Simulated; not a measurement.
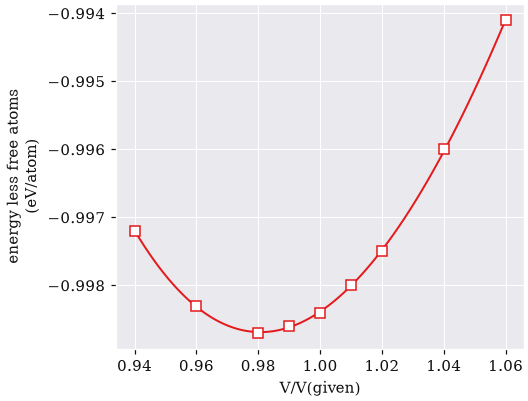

The picture above shows the energy less free atoms against V/V(given).

Calculation: periodic Kohn-Sham DFT of a crystal at fixed atoms, scaled to the stated factor times the given cell; pressure positive in compression, energy less spherical unpolarised free atoms. Level: PBEsol.

Q: For which of these solids was it computed?
A. CdAg, Pm-3m (No. 221), 18.5 Å³/atom
B. Rb, Im-3m (No. 229), 88.4 Å³/atom
C. LiPt, P-6m2 (No. 187), 13.6 Å³/atom

A: B, Rb: energy less free atoms from −0.9987 eV/atom to −0.9941 eV/atom, V0 86.67 Å³/atom, B0 2.98 GPa. The others give: CdAg, energy less free atoms from −2.3279 eV/atom to −2.3110 eV/atom; LiPt, energy less free atoms from −5.0426 eV/atom to −5.0160 eV/atom.

For LiPt, limits of the calculation: no spin-orbit coupling on heavy atoms; the atomic fractions, and in a volume scan the shape, are frozen while scaling, which makes layered, chain and framework solids too stiff.

Cost: 17 timed runs behind this took 1.9 to 88 s of wall time each (median 2.9 s), on one thread of Arm Neoverse V1 or Arm Neoverse V2. The hosts were shared with other jobs. The program was a development build.
